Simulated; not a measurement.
TiAl2: geometry relaxation

- system: TiAl2 (Cmmm, 6 atoms in the cell)
- method: DFT PBE, scalar-relativistic, plane waves, PAW, PAW set soft_1, no spin polarisation

The structure derives from an entry of the Crystallography Open Database. Figures and captions count atoms from 1; the log counts them from 0 in places.

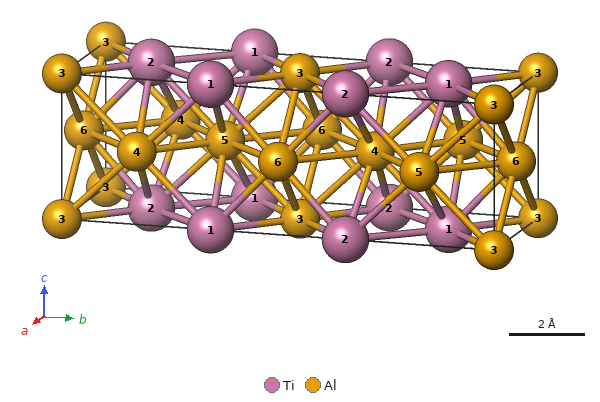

Figure 1. The input geometry (ball-and-stick view of the cell 2 times as large as that of the calculation, set on its symmetry axes, seen slightly off an axis; atoms are numbered from 1 in the order of the input). An atom can appear more than once, as a periodic image.

Results in brief

| quantity | value |
| --- | --- |
| outcome | converged |
| space group (tolerance 0.01 Å) | Cmmm (65) |
| electrons treated | 36 |
| free energy | −7151.9250 eV |
| Fermi energy | 10.216 eV |
| gap on the k-point mesh | none (metallic) |
| pressure | 0.01 GPa |
| final volume | 95.74 Å³ |
| largest force (length of the vector) at the end | 0.003 eV/Å |
| final cell | a = 6.384 Å, b = 6.384 Å, c = 4.008 Å, α = 90.00°, β = 90.00°, γ = 144.12° |
| hardware | 4 threads of Intel Xeon (Sapphire Rapids), 192 GiB of memory available, shared host |
| wall time | 28 s (CPU time 1.7 min) |
| peak memory | 0.88 GiB |

The input
```yaml
crystal:
  lattice:
    - [1.9650623046, -6.0759659589, 0.0]
    - [1.9650623046, 6.0759659589, 0.0]
    - [0.0, 0.0, 4.0109283896]
  atoms:
    - { symbol: Ti, position: [0.6560876131, 0.3439123869, 0.0] }
    - { symbol: Ti, position: [0.3439123869, 0.6560876131, 0.0] }
    - { symbol: Al, position: [0.0, 0.0, 0.0] }
    - { symbol: Al, position: [0.826934917, 0.173065083, 0.5] }
    - { symbol: Al, position: [0.173065083, 0.826934917, 0.5] }
    - { symbol: Al, position: [0.5, 0.5, 0.5] }
basis:
  ecutwfc: 520.0
kpoints:
  mp_grid: { grid: [10, 10, 10] }
hamiltonian:
  xc: pbe
  pseudopotentials: { kind: paw, paw: { folder: soft_1 } }
scf:
  occupations: { method: gaussian, width: 0.1 }
output:
  forces: true
  stress: true
  eigenvalues: true
relax:
  adjacent_minimum: "off"
  f_tol: 0.005
  max_steps: 80
  cell: { stress_tol: 0.05 }
```

Launch command:
```bash
dft run input.yaml --threads 4 --pin off --max-ram 8192MiB --backend cpu --events-out ev --progress --plain --runs-dir out
```

What the program printed
```
Engine: dft, x86_64-unknown-linux-gnu
Pseudopotentials: kind: paw
Pseudopotential: Ti, paw, valence charge 12, recommended cutoff 420 eV (normal), [file]
Pseudopotential: Al, paw, valence charge 3, recommended cutoff 420 eV (normal), [file]
Functional definition: PBE
  parameter kappa = 0.804
  parameter beta = 0.06672455060314922
  exchange = pbe_x(kappa = kappa, mu = beta*pi^2/3)
  correlation = pbe_c(beta = beta)
Crystal: 6 atoms, lattice volume = 95.778 Å³
Basis set: ecut = 520 eV, 2591 PW (Γ), exchange–correlation on 96×96×60 points (8 copies of the dense FFT grid, shifted against one another)
Bands: 24, of which v1, the nominal top of the filled ones, is band 18 counted from 1 (17 counted from 0)
Symmetry: 8 space group operations
Space group: Cmmm (ITA 65), of the structure as read, at distance tolerance 4.6e-5 Å
k-points: 186 of 1000
Non-local potential: Ti, projectors of the file, l = 0: 3, l = 1: 2, l = 2: 3, l = 3: 1
Non-local potential: Al, projectors of the file, l = 0: 2, l = 1: 2, l = 2: 1
PAW form: soft (Blöchl's): semilocal exchange-correlation on the pseudo side does not see the compensation charge
PAW one-centre angular grid: Ti, 590 points (default); XC on 64 Gauss nodes
PAW one-centre angular grid: Al, 110 points (default); XC on 64 Gauss nodes
Initial density: superposition of atomic densities (chi_scale 0.1, normalization cell, long waves kept (reshape's long-wave potential 0.00 eV rms))
Initial wavefunctions: pseudopotential atomic-orbital guess
Functional: x = pbe(κ = 0.804, μ = 0.2195149727645171), c = pbe(β = 0.06672455060314922)
SCF iter   1: F=—  HF=-7152.468725 eV  |F-HF|=—  |Δ(HF+E_count)|=         —  Δρ=3.40e-2  dr2=1.42e0  ethr=3.10e-3  ⟨swp⟩=6.0  Hψ=20246  notcnv=0
preconditioner: auto → Kerker (q_TF=auto, 2.318 Å⁻¹)  [metal: Δε(μ)=0.013 eV  Ē_g=4.801 eV  σ=0.100 eV  W_gap=0.07  n_scr=26 (ndim 8)  ℏωp=17.0 eV  f_vac=0.000  D(μ)=2.32/eV (n_scr^D=14)]
SCF iter   2: F=—  HF=-7152.168730 eV  |F-HF|=—  |Δ(HF+E_count)|=   3.00e-1  Δρ=2.01e-2  dr2=6.27e-1  ethr=3.10e-3  ⟨swp⟩=2.0  Hψ=6806  notcnv=0  defer=210
SCF iter   3: F=—  HF=-7151.932247 eV  |F-HF|=—  |Δ(HF+E_count)|=   2.36e-1  Δρ=3.73e-3  dr2=1.84e-2  ethr=1.74e-3  ⟨swp⟩=2.1  Hψ=6699  notcnv=0  defer=211
SCF iter   4: F=—  HF=-7151.925022 eV  |F-HF|=—  |Δ(HF+E_count)|=   7.23e-3  Δρ=8.69e-4  dr2=4.50e-4  ethr=5.10e-5  ⟨swp⟩=2.1  Hψ=7666  notcnv=0  defer=206
SCF iter   5: F=—  HF=-7151.924965 eV  |F-HF|=—  |Δ(HF+E_count)|=   5.69e-5  Δρ=2.14e-4  dr2=5.30e-5  ethr=1.25e-6  ⟨swp⟩=2.2  Hψ=6191  notcnv=0  defer=206
SCF iter   6: F=—  HF=-7151.924901 eV  |F-HF|=—  |Δ(HF+E_count)|=   6.43e-5  Δρ=3.88e-5  dr2=1.28e-6  ethr=1.47e-7  ⟨swp⟩=2.3  Hψ=6018  notcnv=0  defer=205
SCF iter   7: F=—  HF=-7151.924900 eV  |F-HF|=—  |Δ(HF+E_count)|=   9.61e-8  Δρ=1.02e-5  dr2=1.08e-7  ethr=2.78e-10  ⟨swp⟩=8.9  Hψ=20106  notcnv=0
SCF iter   8: F=-7151.924900 eV  HF=-7151.924900 eV  |F-HF|=1.84e-9  |Δ(HF+E_count)|=   1.36e-8  Δρ=1.80e-6  dr2=2.77e-9  ethr=2.78e-10  ⟨swp⟩=3.8  Hψ=12338  notcnv=0
SCF 1 converged in 8 iterations: F = -7151.924900 eV  dr2 = 2.77e-9
  greatest PAW one-centre occupation: 0.999 electrons in one spin orbital (limit 2), on the Ti atom at site 1 (counted from 0), in its partial waves of l = 0
relax step   1: F+E_penalty+E_count = -7151.92490044 eV  Δ(F+E_penalty+E_count) = +0.000e0 eV  max|allowed force component| = 1.551e-2 eV/Å  Δτ_max = 0.0000 Å  P = -0.027 GPa  Ω = 95.778 Å³  (8 SCF iters, dr2 threshold 1.00e-7 eV, accepted)
Crystal: 6 atoms, lattice volume = 95.736 Å³
Initial density: handed on by an earlier stage of this run
Initial wavefunctions: those handed on with the density
iter 1 solved again at ethr=2.56e-7 eV; its pass at ethr=3.10e-3 eV (dr2=9.21e-5 eV) is discarded
SCF iter   1: F=—  HF=-7151.925036 eV  |F-HF|=—  |Δ(HF+E_count)|=         —  Δρ=1.62e-4  dr2=9.62e-5  ethr=2.56e-7  ⟨swp⟩=2.7  Hψ=23743  notcnv=0
preconditioner: auto → Kerker (q_TF=auto, 2.318 Å⁻¹)  [metal: Δε(μ)=0.015 eV  Ē_g=4.732 eV  σ=0.100 eV  W_gap=0.09  n_scr=26 (ndim 8)  ℏωp=17.0 eV  f_vac=0.000  D(μ)=2.67/eV (n_scr^D=18)]
SCF iter   2: F=—  HF=-7151.924969 eV  |F-HF|=—  |Δ(HF+E_count)|=   6.78e-5  Δρ=8.88e-5  dr2=3.37e-5  ethr=2.56e-7  ⟨swp⟩=1.0  Hψ=4469  notcnv=0
SCF iter   3: F=—  HF=-7151.924961 eV  |F-HF|=—  |Δ(HF+E_count)|=   7.53e-6  Δρ=1.86e-5  dr2=1.20e-6  ethr=9.37e-8  ⟨swp⟩=2.0  Hψ=5813  notcnv=0
SCF iter   4: F=—  HF=-7151.924959 eV  |F-HF|=—  |Δ(HF+E_count)|=   1.99e-6  Δρ=5.46e-6  dr2=3.96e-8  ethr=3.32e-9  ⟨swp⟩=2.0  Hψ=5901  notcnv=0
iter 5 did not close the SCF: its close was put off for the readings that it lacked (scf_convergence_deferred on its scf_iter line)
SCF iter   5: F=-7151.924959 eV  HF=-7151.924959 eV  |F-HF|=1.27e-9  |Δ(HF+E_count)|=   1.12e-8  Δρ=1.77e-6  dr2=2.75e-9  ethr=1.10e-10  ⟨swp⟩=2.2  Hψ=6874  notcnv=0
SCF iter   6: F=-7151.924959 eV  HF=-7151.924959 eV  |F-HF|=5.73e-11  |Δ(HF+E_count)|=  6.22e-10  Δρ=3.00e-7  dr2=9.76e-11  ethr=7.64e-12  ⟨swp⟩=1.4  Hψ=12946  notcnv=0
SCF 2 converged in 6 iterations: F = -7151.924959 eV  dr2 = 9.76e-11
relax step   2: F+E_penalty+E_count = -7151.92495900 eV  Δ(F+E_penalty+E_count) = -5.856e-5 eV  max|allowed force component| = 2.899e-3 eV/Å  Δτ_max = 0.0019 Å  P = +0.014 GPa  Ω = 95.736 Å³  energy of the carried Pulay correction = +2.696e-6 eV  (6 SCF iters, dr2 threshold 2.48e-8 eV, accepted)
Initial wavefunctions: pseudopotential atomic-orbital guess (no wavefunctions were taken with the density)
iter 1 solved again at ethr=1.05e-7 eV; its pass at ethr=3.10e-3 eV (dr2=3.79e-5 eV) is discarded
SCF iter   1: F=—  HF=-7151.925014 eV  |F-HF|=—  |Δ(HF+E_count)|=         —  Δρ=9.64e-7  dr2=4.53e-10  ethr=1.05e-7  ⟨swp⟩=3.0  Hψ=32147  notcnv=0
eigensolver tolerance schedule: the retry pair's looser diagonalisation over-reported the residual by 83633.54 of it (diagonalisation noise at an unbounded share of the residual, at the tolerance the schedule requests for it); recorded, not acted on — ethr = c·dr2/N_el stays at c = 1.0e-1
preconditioner: auto → Kerker (q_TF=auto, 2.318 Å⁻¹)  [metal: Δε(μ)=0.016 eV  Ē_g=4.731 eV  σ=0.100 eV  W_gap=0.09  n_scr=26 (ndim 8)  ℏωp=17.0 eV  f_vac=0.000  D(μ)=2.67/eV (n_scr^D=18)]
SCF iter   2: F=—  HF=-7151.924957 eV  |F-HF|=—  |Δ(HF+E_count)|=   5.77e-5  Δρ=4.71e-7  dr2=7.89e-11  ethr=1.26e-12  ⟨swp⟩=3.2  Hψ=10173  notcnv=0
iter 3 did not close the SCF: its close was put off for the readings that it lacked (scf_convergence_deferred on its scf_iter line)
SCF iter   3: F=-7151.924957 eV  HF=-7151.924957 eV  |F-HF|=3.09e-11  |Δ(HF+E_count)|=  6.09e-11  Δρ=2.98e-7  dr2=3.62e-11  ethr=1.00e-12  ⟨swp⟩=1.0  Hψ=4464  notcnv=0
iter 4 did not close the SCF: its close was put off for the readings that it lacked (scf_convergence_deferred on its scf_iter line)
SCF iter   4: F=-7151.924957 eV  HF=-7151.924957 eV  |F-HF|=9.09e-13  |Δ(HF+E_count)|=  3.73e-11  Δρ=3.12e-8  dr2=6.73e-13  ethr=1.00e-12  ⟨swp⟩=1.0  Hψ=4464  notcnv=0
iter 5 did not close the SCF: its close was put off for the readings that it lacked (scf_convergence_deferred on its scf_iter line)
SCF iter   5: F=-7151.924957 eV  HF=-7151.924957 eV  |F-HF|=1.82e-12  |Δ(HF+E_count)|=  9.09e-13  Δρ=1.85e-8  dr2=1.42e-13  ethr=1.00e-12  ⟨swp⟩=1.0  Hψ=4464  notcnv=0
iter 6 did not close the SCF: its close was put off for the readings that it lacked (scf_convergence_deferred on its scf_iter line)
SCF iter   6: F=-7151.924957 eV  HF=-7151.924957 eV  |F-HF|=2.73e-12  |Δ(HF+E_count)|=    0.00e0  Δρ=7.01e-9  dr2=2.12e-14  ethr=1.00e-12  ⟨swp⟩=1.0  Hψ=4464  notcnv=0
SCF iter   7: F=-7151.924957 eV  HF=-7151.924957 eV  |F-HF|=1.82e-12  |Δ(HF+E_count)|=  1.82e-12  Δρ=3.56e-9  dr2=7.35e-15  ethr=1.00e-12  ⟨swp⟩=1.0  Hψ=9672  notcnv=0
SCF 3 converged in 7 iterations: F = -7151.924957 eV  dr2 = 7.35e-15
relax step   3: F+E_penalty+E_count = -7151.92495674 eV  Δ(F+E_penalty+E_count) = +2.258e-6 eV  max|allowed force component| = 2.906e-3 eV/Å  Δτ_max = 0.0000 Å  P = +0.014 GPa  Ω = 95.736 Å³  stress off target by 3.48e-2 GPa  SCF on the basis re-selected at this cell (its energy is not comparable with the rows above)  (7 SCF iters)
```

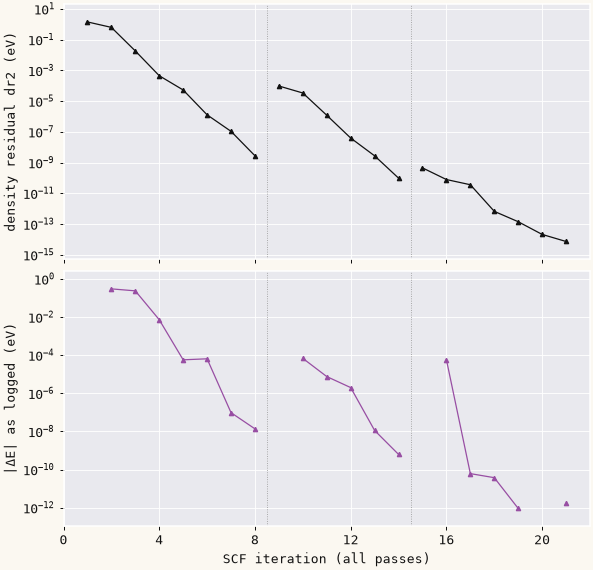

Figure 2. Convergence of the self-consistent field: density residual dr2 and size of the energy change against the SCF iteration. The dotted lines part the SCF passes of the relaxation: geometry steps, rejected trials and re-solves on a re-selected basis. The passes take 8, 6 and 7 iterations.

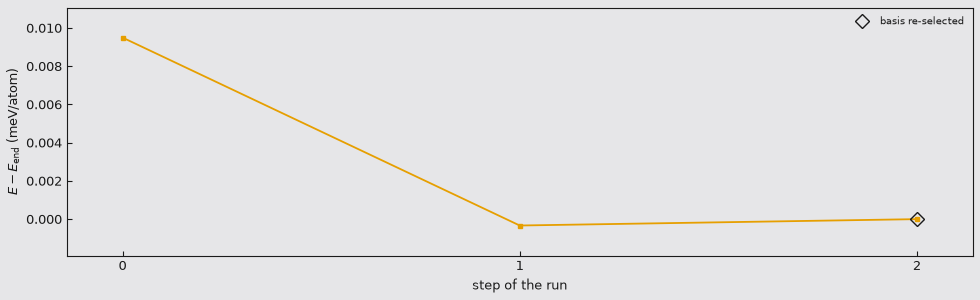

Figure 3. Progress of the relaxation, step by step (the first geometry is step 0 here and step 1 in the log). After 1 geometry step the energy has fallen by next to nothing (0.0 meV per atom). Largest force component: 0.016 eV/Å at the start, 0.0029 eV/Å at the end. The pressure goes from −0.03 to 0.01 GPa. The atoms keep their places relative to the cell (all moves are under 0.005 Å). The space group stays Cmmm (No. 65). A last SCF at the same geometry on a re-selected plane-wave basis shifts the energy by +0.0 meV per atom.

```
basis re-selected at this cell: Δ(F+E_penalty+E_count) = +2.258e-6 eV, ΔP = -0.000 GPa vs the last step (what re-selecting the basis moved, of the pressure what is left beyond the Pulay correction that the steps carried, after the strain that the cell walked since its last selection, with what the two solves' SCF thresholds leave and, on support functions, any second-order correction that the steps lacked; it is no measure of the basis error at this ecutwfc). This SCF's stress stands 3.48e-2 GPa from its target on what of the cell is left free (relax.cell.stress_tol is 5.00e-2 GPa) and its largest allowed force component is 2.91e-3 eV/Å (relax.f_tol is 5.00e-3 eV/Å): within both
SCF converged after 7 iterations
Free energy (F): -7151.924957 eV
Harris-Foulkes:  -7151.924957 eV  (|F-HF|=1.82e-12)
Internal energy: -7151.911621 eV  (E = F + TS)
E sigma→0 (E₀):  -7151.918289 eV
Entropy (-TS):   -0.013336 eV (-2.223 meV/atom)
Fermi energy:    10.215573 eV
--- Per-component energies (eV) ---
  E_band       = -322.958508
  E_kinetic    = 654.822625
  E_local      = -2461.186662  (includes V_loc(G=0)·N_el)
  E_nonlocal   = 163.583395
  E_hartree    = 1045.875928
  E_xc         = -384.757121
  E_vxc        = -409.831321  (∫ρ·V_xc dr)
  E_paw        = -3962.984309  (= ΣΔE_a)
  E_vpaw       = -362.098354  (= ΣTr[D̂ρ^β])
  E_aug_tail   = -0.000050  (compensation charges beyond the density's cutoff)
  E_ewald      = -2207.265426
  E_smearing   = -0.013336  (= −TS)
  E_closure    = 0.000000  (closes the sum)
  Σ components = -7151.924957   (vs F -7151.924957, Δ=0.00e0)
--- Forces (eV/Å), atoms counted from 1 ---
  atom   1  Ti    -0.00000000    -0.00290596     0.00000000
  atom   2  Ti     0.00000000     0.00290596    -0.00000000
  atom   3  Al     0.00000000    -0.00000000     0.00000000
  atom   4  Al    -0.00000000     0.00234603     0.00000000
  atom   5  Al     0.00000000    -0.00234603    -0.00000000
  atom   6  Al     0.00000000    -0.00000000     0.00000000
  max |Σ_I F_I| component: 1.73e-18 eV/Å
--- Stress (GPa, compression-positive) ---
       -0.018240       0.000000       0.000000
        0.000000       0.034755      -0.000000
        0.000000      -0.000000       0.024650
  P = ⅓ Tr σ = 0.0137 GPa (0.137 kbar)
--- Band table (eV; the first three rows and the last of 186) ---
  k-point 0: bands = ["-46.4873", "-46.4601", "-22.8467", "-22.8161", "-22.8041", "-22.7875", "-22.6969", "-22.6539", "0.2226", "4.1865", "4.2956", "8.0158", "8.3721", "8.5429", "8.6107", "9.4929", "9.6763", "9.7484", "10.5880", "10.7738", "11.0464", "11.1922", "11.2670", "13.1458"]
  k-point 1: bands = ["-46.4872", "-46.4601", "-22.8484", "-22.8176", "-22.8039", "-22.7874", "-22.6968", "-22.6538", "0.3172", "4.2323", "4.3838", "7.1493", "8.5266", "8.6581", "8.6855", "9.4909", "9.5681", "10.0444", "10.3297", "10.6615", "11.0813", "11.3078", "11.5463", "13.2858"]
  k-point 2: bands = ["-46.4871", "-46.4599", "-22.8530", "-22.8212", "-22.8033", "-22.7871", "-22.6965", "-22.6536", "0.5978", "4.3496", "4.6433", "5.9937", "8.3784", "8.5232", "8.7953", "9.2707", "9.6539", "10.2140", "10.5062", "10.5399", "10.8110", "11.3921", "12.3511", "12.9336"]
  k-point 185: bands = ["-46.4859", "-46.4603", "-22.8629", "-22.8328", "-22.7874", "-22.7867", "-22.6947", "-22.6684", "2.6490", "3.2439", "3.5219", "5.3896", "8.0867", "8.1897", "8.2716", "9.3824", "10.2866", "10.9831", "11.1448", "11.5401", "11.6613", "11.9000", "11.9709", "12.2860"]
--- Relaxed structure (2 steps of the walk, 2 accepted, 1 SCFs on fresh bases) ---
  F+E_penalty+E_count = -7151.92495674 eV   max|allowed force component| = 2.906e-3 eV/Å   (the final SCF, on the basis selected at the relaxed cell)
  cell:  # Å, volume = 95.7355 Å³
    - [1.9665104883398936, -6.073974305371495, 0.0]
    - [1.9665104883398936, 6.073974305371495, 0.0]
    - [0.0, 0.0, 4.007503908990466]
  atoms:
    - { symbol: Ti, position: [0.6560238670685203, 0.3439761329314796, 0.0] }
    - { symbol: Ti, position: [0.3439761329314796, 0.6560238670685203, 0.0] }
    - { symbol: Al, position: [0.0, 0.0, 0.0] }
    - { symbol: Al, position: [0.8270925779299956, 0.17290742207000426, 0.5] }
    - { symbol: Al, position: [0.17290742207000426, 0.8270925779299956, 0.5] }
    - { symbol: Al, position: [0.49999999999999994, 0.49999999999999994, 0.5] }
```

Trajectory as extended XYZ (Å, eV, eV/Å), 3 frames, from step=1 to step=3
```
6
Lattice="1.9651 -6.0760 0.0000 1.9651 6.0760 0.0000 0.0000 0.0000 4.0109" Properties=species:S:1:pos:R:3:forces:R:3 step=1 energy=-7151.92490 pressure_GPa=-0.03
Ti    1.9651   -1.8968    0.0000    0.0000   0.0059   0.0000
Ti    1.9651    1.8968    0.0000    0.0000  -0.0059   0.0000
Al    0.0000    0.0000    0.0000    0.0000   0.0000   0.0000
Al    1.9651   -3.9729    2.0055    0.0000  -0.0155   0.0000
Al    1.9651    3.9729    2.0055    0.0000   0.0155   0.0000
Al    1.9651    0.0000    2.0055    0.0000   0.0000   0.0000
6
Lattice="1.9665 -6.0740 0.0000 1.9665 6.0740 0.0000 0.0000 0.0000 4.0075" Properties=species:S:1:pos:R:3:forces:R:3 step=2 energy=-7151.92496 pressure_GPa=0.01
Ti    1.9665   -1.8954    0.0000    0.0000  -0.0029   0.0000
Ti    1.9665    1.8954    0.0000    0.0000   0.0029   0.0000
Al    0.0000    0.0000    0.0000    0.0000   0.0000   0.0000
Al    1.9665   -3.9735    2.0038    0.0000   0.0023   0.0000
Al    1.9665    3.9735    2.0038    0.0000  -0.0023   0.0000
Al    1.9665    0.0000    2.0038    0.0000   0.0000   0.0000
6
Lattice="1.9665 -6.0740 0.0000 1.9665 6.0740 0.0000 0.0000 0.0000 4.0075" Properties=species:S:1:pos:R:3:forces:R:3 step=3 energy=-7151.92496 pressure_GPa=0.01
Ti    1.9665   -1.8954    0.0000    0.0000  -0.0029   0.0000
Ti    1.9665    1.8954    0.0000    0.0000   0.0029   0.0000
Al    0.0000    0.0000    0.0000    0.0000   0.0000   0.0000
Al    1.9665   -3.9735    2.0038    0.0000   0.0023   0.0000
Al    1.9665    3.9735    2.0038    0.0000  -0.0023   0.0000
Al    1.9665    0.0000    2.0038    0.0000   0.0000   0.0000
```

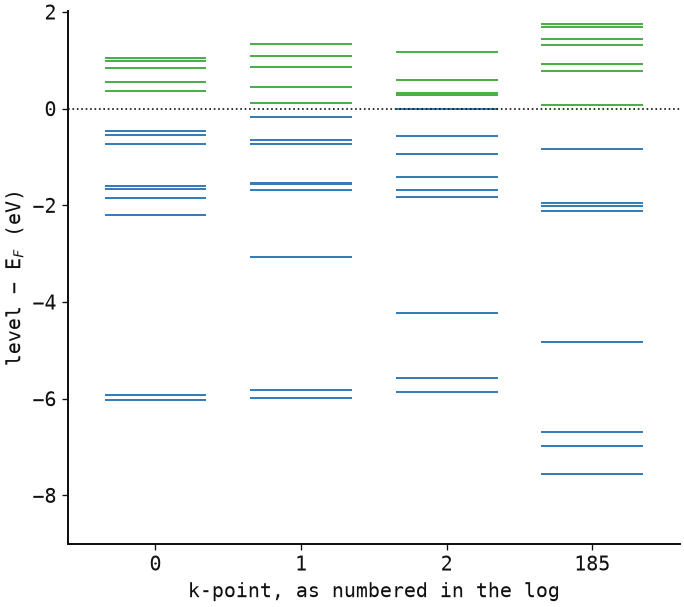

Figure 4. Kohn–Sham levels near the Fermi level (dotted) at the few k-points that the log prints; levels within 0.02 eV of each other stand side by side. The system is metallic on the full mesh.
